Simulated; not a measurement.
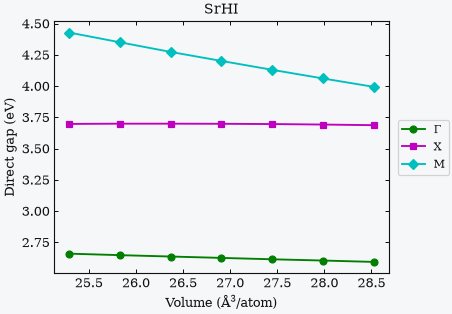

Direct gap at each named k point.

System: SrHI, space group P4/nmm, 6 atoms in the cell. The cell is scaled at fixed shape and fractional positions. At 26.91 Å³/atom, a = 4.371 Å, c = 8.450 Å (tetragonal axes). Level of theory: PBE, built-in PAW, no spin polarisation, no spin-orbit coupling, 6×6×3 k mesh, 420 eV cutoff, Fermi-Dirac smearing of 0.05 eV.

How does each gap move from 25.29 Å³/atom to 28.52 Å³/atom?

Answer. Γ falls by 0.07 eV, X stays within 0.01 eV and M falls by 0.44 eV.

What are the deformation potentials dE/d ln V?

Answer. Straight lines against ln V have slopes of −0.5 eV at Γ, −0.1 eV at X and −3.6 eV at M.

The values:
```csv
volume,Γ (eV),X (eV),M (eV),pressure (GPa)
25.29 Å³/atom,2.66,3.70,4.43,3.6
25.83 Å³/atom,2.65,3.70,4.35,2.7
26.37 Å³/atom,2.64,3.70,4.27,1.9
26.91 Å³/atom,2.62,3.70,4.20,1.2
27.45 Å³/atom,2.61,3.70,4.13,0.6
27.98 Å³/atom,2.60,3.69,4.06,0.0
28.52 Å³/atom,2.59,3.69,3.99,−0.5
```

The smallest gap over all k points computed is 2.22, 2.27, 2.30, 2.32, 2.34, 2.35 and 2.36 eV in turn; it lies up to 0.44 eV under the lowest value plotted. Forces of over 1 eV/Å show positions far from the minimum, so gaps and moduli don't describe the material at rest. Spin-orbit coupling is left out, which matters for I. LDA, GGA and most meta-GGA functionals understate gaps. A mesh with an odd division misses points of the zone boundary, where a smaller gap can lie.

Time and hardware: 7 timed runs behind this (PBE single point; inputs of 6 atoms) took 3.7 to 4.9 s of wall time each (median 4.6 s), on 1 to 2 threads of Arm Neoverse V1 or Intel Xeon at 2.3 GHz. Launch command of the longest: `dft run input.yaml --threads 1 --pin off --max-ram 3584MiB --backend cpu --events-out ev --progress --plain --runs-dir out`. The hosts were shared, and the program was a development build.
